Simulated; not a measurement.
A series of calculations on AlGaN2

**1. Relaxation**

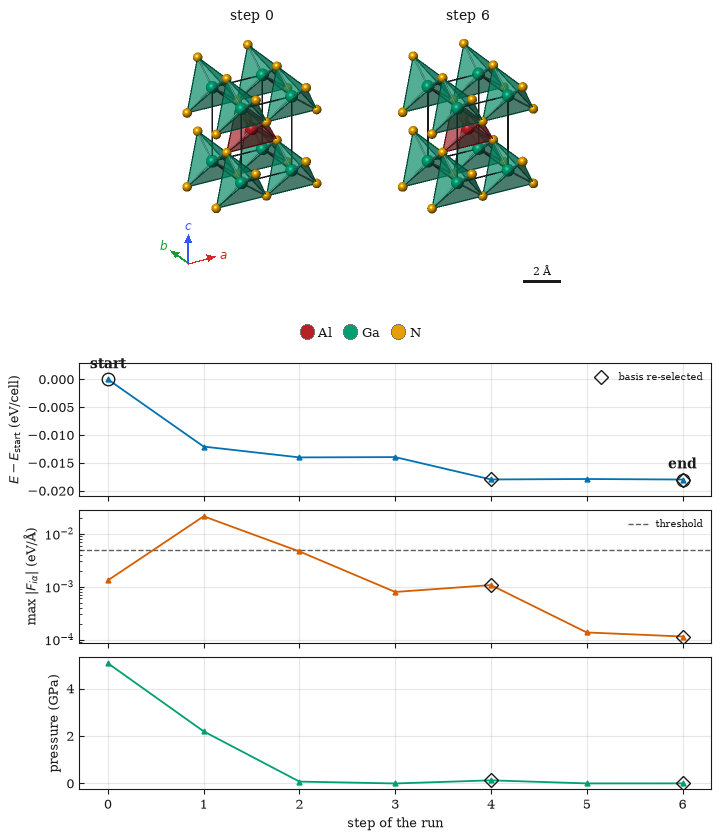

First and last geometry of a relaxation of solid AlGaN2 (set up in P-4m2), with the history of the run. The picture is a polyhedral view of the cell of the calculation, seen from a free direction.

Level of theory: DFT PBE, scalar-relativistic, plane waves, PAW. (plane-wave cutoff 420 eV; k-point mesh 8 × 8 × 6; occupations gaussian; smearing width 0.02 eV; no spin polarisation; cell and atoms relaxed; force threshold 0.005 eV/Å; at most 80 steps)

> What do the curves and the structures tell?

It converged. The energy falls by 18.0 meV per cell of the calculation in 4 accepted moves (6 points after the start). Largest force component: 0.0013 eV/Å at the start, 0.00011 eV/Å at the end. The pressure goes from 5.07 to 0.00 GPa. The SCF was repeated twice at an unchanged geometry on a basis and grid sized afresh for the cell, which shifted the energy by 4.0 meV per cell of the calculation at most. The atoms keep their places relative to the cell (all moves are under 0.005 Å). Cell: a = b 3.141 → 3.168 Å (+0.9 %), c 4.424 → 4.463 Å (+0.9 %). Volume +2.7 %. Near-neighbour distances that change, for instance: Ga–N 1.951 → 1.968 Å, Al–N 1.891 → 1.908 Å. The space group stays P-4m2 (No. 115).

**2. A change**

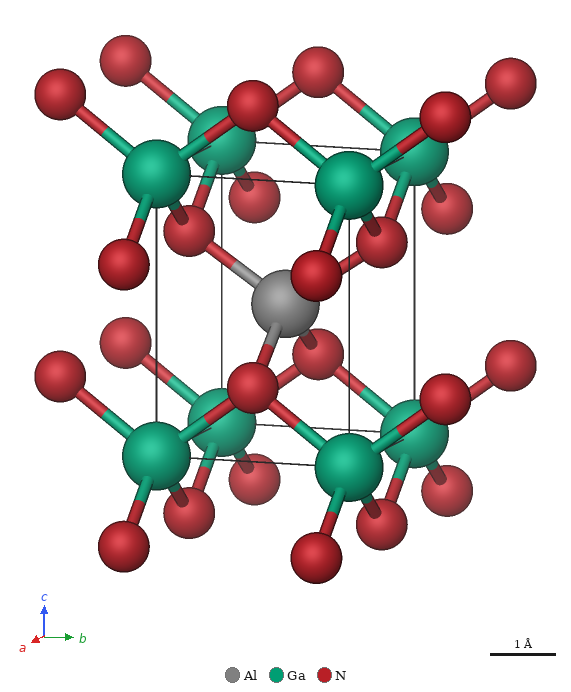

This is solid AlGaN2 (set up in P-4m2). A ball-and-stick model of the cell of the calculation, seen slightly off an axis.

All numbers below come from DFT PBE, scalar-relativistic, plane waves, PAW. (plane-wave cutoff 420 eV; k-point mesh 8 × 8 × 6; occupations gaussian; smearing width 0.02 eV; no spin polarisation)

Now this is done to it. The crystal is put under a hydrostatic pressure of 40 GPa. Cell and atoms are relaxed at that pressure.

The input:
```yaml
crystal:
  lattice:
    - [3.004066792, 0.0, 0.0]
    - [0.0, 3.004066792, 0.0]
    - [0.0, 0.0, 4.2233412215]
  atoms:
    - { symbol: Al, position: [0.5, 0.5, 0.5] }
    - { symbol: Ga, position: [0.0, 0.0, 0.0] }
    - { symbol: "N", position: [0.5, 0.0, 0.7381590536] }
    - { symbol: "N", position: [0.0, 0.5, 0.2618409464] }
basis:
  ecutwfc: 420
kpoints:
  mp_grid: { grid: [8, 8, 6] }
hamiltonian:
  xc: pbe
scf:
  occupations: { method: gaussian, width: 0.02 }
output:
  forces: true
  stress: true
  eigenvalues: true
  write_density: true
  write_potential: true
  elf: true
  volumetric_format: npy
relax:
  adjacent_minimum: "off"
  f_tol: 0.008
  max_steps: 50
  cell: { stress_tol: 0.08, p_target: 40.0 }
```

Command:
```bash
dft run input.yaml --threads 1 --pin off --max-ram 2560MiB --backend cpu --events-out ev --progress --plain --runs-dir out
```

Question: What is the effect?

Answer: The volume changes by −14.6 %, with a = b 3.168 → 3.011 Å (−5.0 %), c 4.463 → 4.220 Å (−5.5 %). The atoms keep their places relative to the cell (all moves are under 0.005 Å). Near-neighbour distances before and after: Ga–N 1.968 → 1.868 Å, Al–N 1.908 → 1.809 Å. The space group stays P-4m2 (No. 115). Energy change: +179 meV per atom. The pressure goes from 0.0 to 40.0 GPa.

The changed structure in the same view:

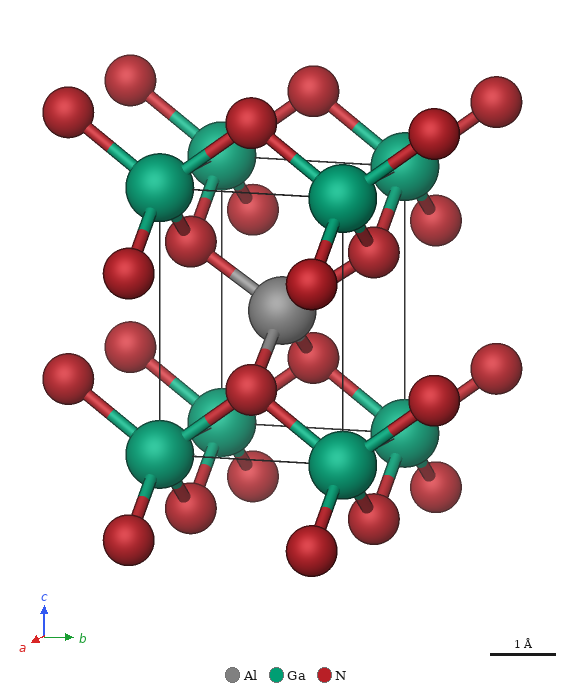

**3. A change**

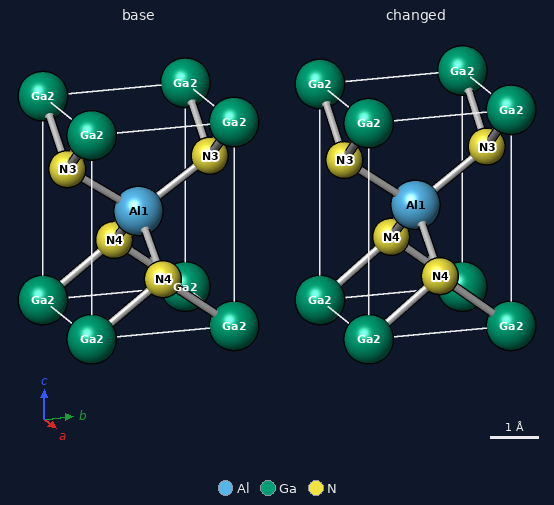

Left: crystalline AlGaN2 (set up in P-4m2). Right: the same structure after one change, at the same scale. The picture is a ball-and-stick view of the cell of the calculation, seen slightly off an axis.

Computed with an electronic-structure code, DFT PBE, scalar-relativistic, plane waves, PAW. Settings: plane-wave cutoff 420 eV; k-point mesh 8 × 8 × 6; occupations gaussian; smearing width 0.02 eV; no spin polarisation.

**Which change leads from the left to the right?**

Strain along c alone, +6.0 %, is applied. The other axes are held and the atoms relaxed.

**And its effect?**

It costs 32.3 meV per atom. Pressure: 0.0 GPa before, −9.5 GPa after. The principal stresses (compression positive) are −15.2 GPa along c and −6.7 GPa across it. The drawn cell changes as follows: a = b unchanged at 3.168 Å, c 4.463 → 4.731 Å (+6.0 %); the volume changes by +6.0 %. The atoms keep their places relative to the cell (all moves are under 0.005 Å). Near-neighbour distances before and after: Ga–N 1.968 → 2.009 Å, Al–N 1.908 → 1.946 Å. The space group stays P-4m2 (No. 115).

**4. Series**

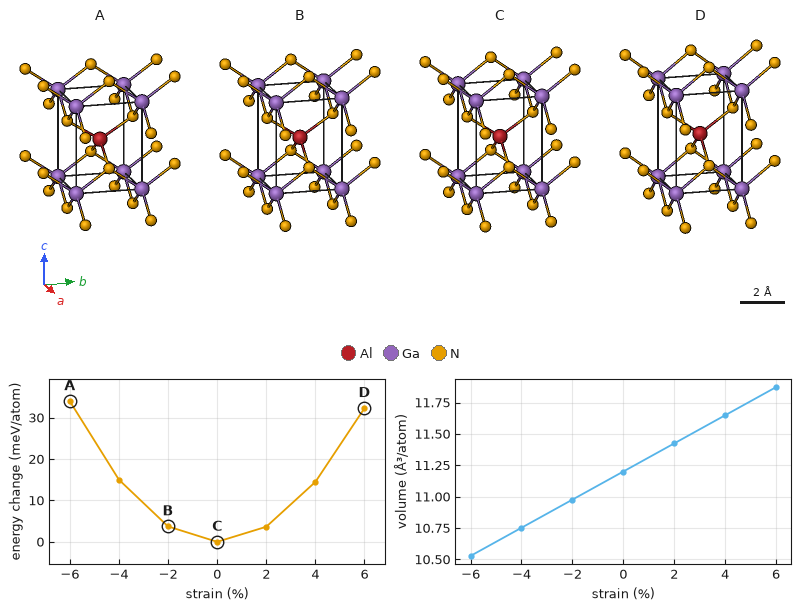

Members of a series of calculations on crystalline AlGaN₂ (set up in P-4m2), marked on the first curve. Style: ball-and-stick. Shown: the cell of the calculation, slightly off an axis.

Level of theory: DFT PBE, scalar-relativistic, plane waves, PAW. Settings: plane-wave cutoff 420 eV; k-point mesh 8 × 8 × 6; occupations gaussian; smearing width 0.02 eV; no spin polarisation.

> Describe the series.

Strain along c alone, the other axes held, atoms relaxed. A (strain −6.0 %): energy change 34.0 meV/atom, volume 10.53 Å³ per atom. B (strain −2.0 %): energy change 3.7 meV/atom, volume 10.98 Å³ per atom. C (strain 0.0 %): energy change 0.0 meV/atom, volume 11.20 Å³ per atom. D (strain 6.0 %): energy change 32.3 meV/atom, volume 11.87 Å³ per atom. The rest compares A with D. Cell: a = b unchanged at 3.168 Å, c 4.195 → 4.731 Å (+12.8 %). Volume +12.8 %. Some distances before and after: Ga–N 1.930 → 2.009 Å, Al–N 1.871 → 1.946 Å.

Run times: 9 of the runs behind this (inputs of 4 atoms) needed 2 to 36 s of wall time each (median 31 s), on one thread of various Arm Neoverse and Intel Xeon processors. Among them: PBE single point, 2 s; PBE cell relaxation, 29 s; PBE relaxation (6 runs), 27 to 36 s each. This isn't a like-for-like benchmark. The hosts were shared with other jobs. The program was a development build.
